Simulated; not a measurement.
**Cs2LiInCl6: one candidate structure**

Aim: relax Cs2LiInCl6 from this start, structure listed in a database for this formula (Fm-3m, No. 225), and see where it ends.

Program: an electronic-structure code. Level of theory: DFT PBE, scalar-relativistic, plane waves, PAW. These are calculated values, not measurements.

## Step 1: The system as given

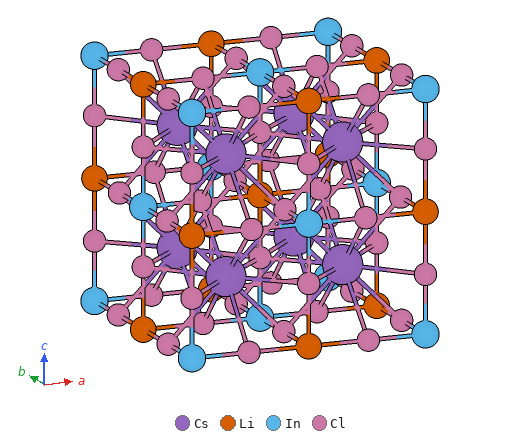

The starting structure, seen slightly off an axis (caesium purple, lithium orange, indium blue, chlorine pink). Atoms on the faces are drawn again on the opposite ones. The cell drawn here is the conventional one.

As a file:

```cif
data_structure
_symmetry_space_group_name_H-M 'P 1'
_symmetry_Int_Tables_number 1
_cell_length_a 7.4201
_cell_length_b 7.4201
_cell_length_c 7.4201
_cell_angle_alpha 60.000
_cell_angle_beta 60.000
_cell_angle_gamma 60.000
_cell_volume 288.87
loop_
_atom_site_label
_atom_site_type_symbol
_atom_site_fract_x
_atom_site_fract_y
_atom_site_fract_z
_atom_site_occupancy
Cs1 Cs 0.75000 0.75000 0.75000 1
Cs2 Cs 0.25000 0.25000 0.25000 1
Li1 Li 0.50000 0.50000 0.50000 1
In1 In 0.00000 0.00000 0.00000 1
Cl1 Cl 0.75561 0.24439 0.24439 1
Cl2 Cl 0.24439 0.24439 0.75561 1
Cl3 Cl 0.24439 0.75561 0.75561 1
Cl4 Cl 0.24439 0.75561 0.24439 1
Cl5 Cl 0.75561 0.24439 0.75561 1
Cl6 Cl 0.75561 0.75561 0.24439 1
```

## Step 2: Probe: one point at the start

The input, input.yaml:

```yaml
crystal:
  lattice:
    - [0.0, 5.246774, 5.246774]
    - [5.246774, 0.0, 5.246774]
    - [5.246774, 5.246774, 0.0]
  atoms:
    - { symbol: Cs, position: [0.75, 0.75, 0.75] }
    - { symbol: Cs, position: [0.25, 0.25, 0.25] }
    - { symbol: Li, position: [0.5, 0.5, 0.5] }
    - { symbol: In, position: [0.0, 0.0, 0.0] }
    - { symbol: Cl, position: [0.755606, 0.244394, 0.244394] }
    - { symbol: Cl, position: [0.244394, 0.244394, 0.755606] }
    - { symbol: Cl, position: [0.244394, 0.755606, 0.755606] }
    - { symbol: Cl, position: [0.244394, 0.755606, 0.244394] }
    - { symbol: Cl, position: [0.755606, 0.244394, 0.755606] }
    - { symbol: Cl, position: [0.755606, 0.755606, 0.244394] }
basis:
  ecutwfc: 420
kpoints:
  mp_grid: { grid: [4, 4, 4] }
hamiltonian:
  xc: pbe
scf:
  occupations: { method: gaussian, width: 0.1 }
  lower_state_search: "off"
output:
  forces: true
  stress: true
  eigenvalues: true
```

The run is started by

```console
dft run input.yaml --threads 1 --pin off --max-ram 2560MiB --backend cpu --events-out ev --progress --plain --runs-dir out
```

Standard output (excerpt; [...] marks lines left out):

```text
Warning: RAYON_NUM_THREADS=1 ignored (pool sized by the plan → 1); use --threads N
[...]
Pseudopotentials: kind: paw
Pseudopotential: Cs, paw, valence charge 9, recommended cutoff 420 eV (normal), Cs.paw
Pseudopotential: Li, paw, valence charge 3, recommended cutoff 420 eV (normal), Li.paw
Pseudopotential: In, paw, valence charge 13, recommended cutoff 420 eV (normal), In.paw
Pseudopotential: Cl, paw, valence charge 7, recommended cutoff 420 eV (normal), Cl.paw
Functional definition: PBE
[...]
Crystal: 10 atoms, lattice volume = 288.873 Å³
Basis set: ecut = 420 eV, 5673 PW (Γ), exchange–correlation on 100×100×100 points (8 copies of the dense FFT grid, shifted against one another)
Bands: 48, of which v1, the nominal top of the filled ones, is band 38 counted from 1 (37 counted from 0)
Symmetry: 48 space group operations
Space group: Fm-3m (ITA 225), of the structure as read, at distance tolerance 6.6e-5 Å
k-points: 8 of 64
[...]
SCF iter   1: F=—  HF=-23637.611385 eV  |F-HF|=—  |Δ(HF+E_count)|=         —  Δρ=3.52e-4  dr2=2.64e-4  ethr=1.77e-3  ⟨swp⟩=10.4  Hψ=2023  notcnv=0  defer=10
[...]
SCF iter   6: F=-23637.609949 eV  HF=-23637.609949 eV  |F-HF|=9.96e-9  |Δ(HF+E_count)|=   1.38e-8  Δρ=1.78e-6  dr2=1.38e-8  ethr=1.32e-10  ⟨swp⟩=13.1  Hψ=1815  notcnv=0
[...]
SCF converged after 6 iterations
Free energy (F): -23637.609949 eV
[...]
E sigma→0 (E₀):  -23637.609949 eV
Fermi energy:    3.642548 eV
[...]
--- Forces (eV/Å), atoms counted from 1 ---
  atom   1  Cs    -0.00000000    -0.00000000    -0.00000000
  atom   2  Cs    -0.00000000     0.00000000    -0.00000000
  atom   3  Li     0.00000000     0.00000000    -0.00000000
  atom   4  In    -0.00000000     0.00000000     0.00000000
  atom   5  Cl     0.00037647     0.00000000     0.00000000
  atom   6  Cl    -0.00000000    -0.00000000     0.00037647
  atom   7  Cl    -0.00037647    -0.00000000     0.00000000
  atom   8  Cl    -0.00000000     0.00037647     0.00000000
[...]
--- Stress (GPa, compression-positive) ---
       -0.007679       0.000000      -0.000000
       -0.000000      -0.007679      -0.000000
        0.000000      -0.000000      -0.007679
  P = ⅓ Tr σ = -0.0077 GPa (-0.077 kbar)
--- Band table (eV; the first three rows and the last of 8) ---
[...]
```

Wall time 7.8 s (1 thread of Arm Neoverse V1, shared host); peak memory 0.52 GiB.

From the probe: pressure 0.0 GPa, largest force 0.00 eV/Å, gap on this mesh 2.75 eV.

## Step 3: Relaxing cell and atoms

input.yaml, as its differences from that of step 2:

```diff
@@ -23,4 +23,3 @@
 scf:
-  occupations: { method: gaussian, width: 0.1 }
-  lower_state_search: "off"
+  occupations: { method: gaussian, width: 0.02 }
 output:
@@ -29 +28,6 @@
   eigenvalues: true
+relax:
+  adjacent_minimum: "off"
+  f_tol: 0.01
+  max_steps: 80
+  cell: { stress_tol: 0.05 }
```

The run is started by

```console
dft run input.yaml --threads 1 --pin off --max-ram 2560MiB --backend cpu --events-out ev --progress --plain --runs-dir out
```

Standard output:

```text
Warning: RAYON_NUM_THREADS=1 ignored (pool sized by the plan → 1); use --threads N
Engine: dft, aarch64-unknown-linux-gnu
[... 6 set-up lines as earlier in the session ...]
  parameter kappa = 0.804
  parameter beta = 0.06672455060314922
  exchange = pbe_x(kappa = kappa, mu = beta*pi^2/3)
  correlation = pbe_c(beta = beta)
Crystal: 10 atoms, lattice volume = 288.873 Å³
Basis set: ecut = 420 eV, 5673 PW (Γ), exchange–correlation on 100×100×100 points (8 copies of the dense FFT grid, shifted against one another)
Bands: 48, of which v1, the nominal top of the filled ones, is band 38 counted from 1 (37 counted from 0)
[... 2 set-up lines as earlier in the session ...]
k-points: 8 of 64
Non-local potential: Cs, projectors of the file, l = 0: 3, l = 1: 2, l = 2: 2, l = 3: 2
Non-local potential: Li, projectors of the file, l = 0: 3, l = 1: 2, l = 2: 1
Non-local potential: In, projectors of the file, l = 0: 2, l = 1: 2, l = 2: 2, l = 3: 2
Non-local potential: Cl, projectors of the file, l = 0: 2, l = 1: 2, l = 2: 2
PAW form: soft (Blöchl's): semilocal exchange-correlation on the pseudo side does not see the compensation charge
PAW one-centre angular grid: Cs, 194 points (default); XC on 64 Gauss nodes
PAW one-centre angular grid: Li, 110 points (default); XC on 64 Gauss nodes
PAW one-centre angular grid: In, 590 points (default); XC on 64 Gauss nodes
PAW one-centre angular grid: Cl, 110 points (default); XC on 64 Gauss nodes
Initial density: superposition of atomic densities (neutral atoms: chi_scale 0, normalization atom), corrected by the library's trained network
Initial wavefunctions: pseudopotential atomic-orbital guess
Functional: x = pbe(κ = 0.804, μ = 0.2195149727645171), c = pbe(β = 0.06672455060314922)
SCF iter   1: F=—  HF=-23637.611355 eV  |F-HF|=—  |Δ(HF+E_count)|=         —  Δρ=3.53e-4  dr2=2.64e-4  ethr=1.77e-3  ⟨swp⟩=10.9  Hψ=2070  notcnv=0  defer=2
preconditioner: auto → Resta (q_TF=auto, 2.184 Å⁻¹)  ε∞=2.9  [insulator: Δε(μ)=2.743 eV  Ē_g=13.520 eV  σ=0.020 eV  W_gap=1.00  n_scr=58 (ndim 8)  ℏωp=18.8 eV  f_vac=0.023  D(μ)=0.00/eV (n_scr^D=0)  ε∞_Penn≈2.9]
SCF iter   2: F=—  HF=-23637.609976 eV  |F-HF|=—  |Δ(HF+E_count)|=   1.38e-3  Δρ=2.16e-4  dr2=1.07e-4  ethr=3.48e-7  ⟨swp⟩=3.1  Hψ=1076  notcnv=0  defer=22
SCF iter   3: F=—  HF=-23637.609992 eV  |F-HF|=—  |Δ(HF+E_count)|=   1.52e-5  Δρ=7.37e-5  dr2=1.28e-5  ethr=1.40e-7  ⟨swp⟩=2.0  Hψ=629  notcnv=0  defer=22
SCF iter   4: F=—  HF=-23637.609948 eV  |F-HF|=—  |Δ(HF+E_count)|=   4.38e-5  Δρ=1.80e-5  dr2=1.13e-6  ethr=1.69e-8  ⟨swp⟩=2.1  Hψ=655  notcnv=0  defer=22
SCF iter   5: F=—  HF=-23637.609949 eV  |F-HF|=—  |Δ(HF+E_count)|=   1.12e-6  Δρ=5.12e-6  dr2=1.20e-7  ethr=1.49e-9  ⟨swp⟩=2.0  Hψ=593  notcnv=0  defer=22
SCF iter   6: F=-23637.609949 eV  HF=-23637.609949 eV  |F-HF|=9.71e-9  |Δ(HF+E_count)|=   1.19e-8  Δρ=1.79e-6  dr2=1.35e-8  ethr=1.32e-10  ⟨swp⟩=12.8  Hψ=1783  notcnv=0
SCF 1 converged in 6 iterations: F = -23637.609949 eV  dr2 = 1.35e-8
relax step   1: F+E_penalty+E_count = -23637.60994895 eV  Δ(F+E_penalty+E_count) = +0.000e0 eV  max|allowed force component| = 3.762e-4 eV/Å  Δτ_max = 0.0000 Å  P = -0.008 GPa  Ω = 288.873 Å³  (6 SCF iters, dr2 threshold 1.00e-7 eV, accepted)
Initial density: handed on by an earlier stage of this run
Initial wavefunctions: pseudopotential atomic-orbital guess (no wavefunctions were taken with the density)
iter 1 solved again at ethr=7.11e-8 eV; its pass at ethr=3.10e-3 eV (dr2=5.41e-5 eV) is discarded
SCF iter   1: F=—  HF=-23637.610010 eV  |F-HF|=—  |Δ(HF+E_count)|=         —  Δρ=2.23e-6  dr2=1.72e-8  ethr=7.11e-8  ⟨swp⟩=4.6  Hψ=3464  notcnv=0
preconditioner: auto → Resta (q_TF=auto, 2.184 Å⁻¹)  ε∞=2.9  [insulator: Δε(μ)=2.748 eV  Ē_g=13.519 eV  σ=0.020 eV  W_gap=1.00  n_scr=58 (ndim 8)  ℏωp=18.8 eV  f_vac=0.022  D(μ)=0.00/eV (n_scr^D=0)  ε∞_Penn≈2.9]
SCF iter   2: F=—  HF=-23637.609949 eV  |F-HF|=—  |Δ(HF+E_count)|=   6.15e-5  Δρ=8.24e-7  dr2=3.42e-9  ethr=2.26e-11  ⟨swp⟩=3.0  Hψ=858  notcnv=0
SCF iter   3: F=—  HF=-23637.609949 eV  |F-HF|=—  |Δ(HF+E_count)|=  5.20e-10  Δρ=4.40e-7  dr2=6.26e-10  ethr=4.50e-12  ⟨swp⟩=2.2  Hψ=652  notcnv=0
SCF iter   4: F=-23637.609949 eV  HF=-23637.609949 eV  |F-HF|=5.82e-11  |Δ(HF+E_count)|=  6.11e-10  Δρ=1.39e-7  dr2=7.49e-11  ethr=1.00e-12  ⟨swp⟩=5.9  Hψ=1729  notcnv=0
SCF 2 converged in 4 iterations: F = -23637.609949 eV  dr2 = 7.49e-11
relax step   2: F+E_penalty+E_count = -23637.60994896 eV  Δ(F+E_penalty+E_count) = -7.421e-9 eV  max|allowed force component| = 3.714e-4 eV/Å  Δτ_max = 0.0000 Å  P = -0.008 GPa  Ω = 288.873 Å³  stress off target by 7.68e-3 GPa  SCF on the basis re-selected at this cell (its energy is not comparable with the rows above)  (4 SCF iters)
basis re-selected at this cell: Δ(F+E_penalty+E_count) = -7.421e-9 eV, ΔP = -0.000 GPa vs the last step (what re-selecting the basis moved, of the pressure what is left beyond the Pulay correction that the steps carried, after the strain that the cell walked since its last selection, with what the two solves' SCF thresholds leave and, on support functions, any second-order correction that the steps lacked; it is no measure of the basis error at this ecutwfc). This SCF's stress stands 7.68e-3 GPa from its target on what of the cell is left free (relax.cell.stress_tol is 5.00e-2 GPa) and its largest allowed force component is 3.71e-4 eV/Å (relax.f_tol is 1.00e-2 eV/Å): within both
SCF converged after 4 iterations
Free energy (F): -23637.609949 eV
Harris-Foulkes:  -23637.609949 eV  (|F-HF|=5.82e-11)
Internal energy: -23637.609949 eV  (E = F + TS)
E sigma→0 (E₀):  -23637.609949 eV
Fermi energy:    3.640283 eV
--- Per-component energies (eV) ---
  E_band       = -385.613807
  E_kinetic    = 1516.948517
  E_local      = -3786.114383  (includes V_loc(G=0)·N_el)
  E_nonlocal   = 567.868218
  E_hartree    = 1380.000449
  E_xc         = -1217.205233
  E_vxc        = -1098.117626  (∫ρ·V_xc dr)
  E_paw        = -18270.027880  (= ΣΔE_a)
  E_vpaw       = -346.199818  (= ΣTr[D̂ρ^β])
  E_aug_tail   = 0.000575  (compensation charges beyond the density's cutoff)
  E_ewald      = -3829.080211
  E_smearing   = -0.000000  (= −TS)
  E_closure    = -0.000000  (closes the sum)
  Σ components = -23637.609949   (vs F -23637.609949, Δ=0.00e0)
--- Forces (eV/Å), atoms counted from 1 ---
  atom   1  Cs    -0.00000000     0.00000000     0.00000000
  atom   2  Cs     0.00000000    -0.00000000     0.00000000
  atom   3  Li     0.00000000    -0.00000000    -0.00000000
  atom   4  In    -0.00000000     0.00000000    -0.00000000
  atom   5  Cl     0.00037142     0.00000000     0.00000000
  atom   6  Cl     0.00000000     0.00000000     0.00037142
  atom   7  Cl    -0.00037142    -0.00000000     0.00000000
  atom   8  Cl    -0.00000000     0.00037142    -0.00000000
  atom   9  Cl     0.00000000    -0.00037142     0.00000000
  atom  10  Cl     0.00000000     0.00000000    -0.00037142
  max |Σ_I F_I| component: 4.45e-18 eV/Å
--- Stress (GPa, compression-positive) ---
       -0.007682      -0.000000      -0.000000
        0.000000      -0.007682      -0.000000
       -0.000000       0.000000      -0.007682
  P = ⅓ Tr σ = -0.0077 GPa (-0.077 kbar)
--- Band table (eV; the first three rows and the last of 8) ---
  k-point 0: bands = ["-42.2249", "-16.4575", "-16.4390", "-11.3308", "-11.3308", "-11.0329", "-10.5804", "-10.5804", "-10.5804", "-10.5551", "-10.5551", "-10.5551", "-9.6326", "-9.6326", "-3.4735", "-3.4735", "-3.4735", "-3.3461", "-3.3461", "-3.3461", "-2.4940", "-0.2224", "-0.2224", "-0.2224", "1.0372", "1.0372", "1.0372", "1.6729", "1.6729", "1.6729", "1.7395", "1.7395", "1.9706", "1.9706", "1.9706", "2.2661", "2.2661", "2.2661", "5.0143", "8.3911", "8.3911", "8.3911", "8.4536", "8.7920", "8.7920", "9.8337", "9.8337", "9.8337"]
  k-point 1: bands = ["-42.2249", "-16.4542", "-16.4411", "-11.3409", "-11.3409", "-10.9965", "-10.6148", "-10.5803", "-10.5803", "-10.5801", "-10.5252", "-10.5252", "-9.6597", "-9.6597", "-3.4333", "-3.4333", "-3.3803", "-3.3398", "-3.3398", "-3.2892", "-2.3563", "-0.4100", "-0.0512", "-0.0512", "0.9163", "1.0700", "1.0700", "1.4886", "1.4886", "1.5366", "1.5366", "1.5476", "1.7478", "1.9563", "1.9563", "2.1404", "2.1404", "2.1755", "5.4100", "8.4613", "8.9713", "8.9883", "8.9883", "9.1832", "9.1832", "10.1549", "10.1936", "10.1936"]
  k-point 2: bands = ["-42.2249", "-16.4471", "-16.4470", "-11.3505", "-11.3505", "-10.9443", "-10.6898", "-10.5803", "-10.5803", "-10.5801", "-10.4941", "-10.4941", "-9.6884", "-9.6884", "-3.3636", "-3.3636", "-3.3628", "-3.3628", "-3.2583", "-3.2537", "-2.1950", "-0.6043", "0.2181", "0.2181", "0.8608", "1.0260", "1.0260", "1.0926", "1.2621", "1.2621", "1.3313", "1.3313", "1.8913", "1.9316", "1.9316", "2.0165", "2.0685", "2.0685", "5.7875", "8.4959", "9.6678", "9.7738", "9.7738", "9.8362", "9.8362", "9.9374", "10.4803", "10.4803"]
  k-point 7: bands = ["-42.2249", "-16.4466", "-16.4466", "-11.3744", "-11.3437", "-10.9126", "-10.5802", "-10.5801", "-10.5801", "-10.5700", "-10.5634", "-10.5634", "-9.7296", "-9.6676", "-3.3233", "-3.3233", "-3.3176", "-3.3137", "-3.2637", "-3.2608", "-2.0643", "-0.2215", "-0.0773", "-0.0773", "0.7831", "0.7831", "1.0733", "1.1558", "1.3470", "1.4503", "1.4503", "1.5738", "1.5738", "1.6031", "1.7417", "1.7970", "2.0231", "2.0231", "6.1809", "9.4912", "9.7964", "9.7964", "10.3438", "10.3438", "10.4438", "10.4438", "10.5431", "10.6091"]
--- Relaxed structure (1 steps of the walk, 1 accepted, 1 SCFs on fresh bases) ---
  F+E_penalty+E_count = -23637.60994896 eV   max|allowed force component| = 3.714e-4 eV/Å   (the final SCF, on the basis selected at the relaxed cell)
  cell:  # Å, volume = 288.8731 Å³
    - [0.0, 5.246774, 5.246774]
    - [5.246774, 0.0, 5.246774]
    - [5.246774, 5.246774, 0.0]
  atoms:
    - { symbol: Cs, position: [0.75, 0.75, 0.75] }
    - { symbol: Cs, position: [0.25, 0.25, 0.25] }
    - { symbol: Li, position: [0.5, 0.5, 0.5] }
    - { symbol: In, position: [0.0, 0.0, 0.0] }
    - { symbol: Cl, position: [0.755606, 0.244394, 0.244394] }
    - { symbol: Cl, position: [0.24439400000000003, 0.24439400000000003, 0.755606] }
    - { symbol: Cl, position: [0.244394, 0.755606, 0.755606] }
    - { symbol: Cl, position: [0.244394, 0.755606, 0.244394] }
    - { symbol: Cl, position: [0.755606, 0.244394, 0.755606] }
    - { symbol: Cl, position: [0.755606, 0.755606, 0.244394] }
```

Wall time 18 s (1 thread of Arm Neoverse V1, shared host); peak memory 0.55 GiB.

Step by step:

| step | energy from step 1 (eV/cell) | largest force component (eV/Å) | pressure (GPa) | volume (Å³) |
| --- | --- | --- | --- | --- |
| 1 | 0.0000 | 0.0004 | -0.01 | 288.87 |
| 2 | 0.0000 | 0.0004 | -0.01 | 288.87 |

Step 1 is the start. Step 2 repeats the geometry before it on a plane-wave basis chosen anew for that cell, so its energy need not be comparable with the rows above.

Lengths and angles in the start's conventional setting:

|  | before | after | change |
| --- | --- | --- | --- |
| a (Å) | 10.494 | 10.494 | 0.0 % |
| b (Å) | 10.494 | 10.494 | 0.0 % |
| c (Å) | 10.494 | 10.494 | 0.0 % |
| volume (Å³/atom) | 28.89 | 28.89 | 0.0 % |
| shortest distance (Å) | 2.565 | 2.565 | 0.0 % |
| space group (0.01 Å) | Fm-3m | Fm-3m | same |

Forces and stress were held to the start's 48 operations: a distortion of lower symmetry was not tested.

[end of part 1 of 2]
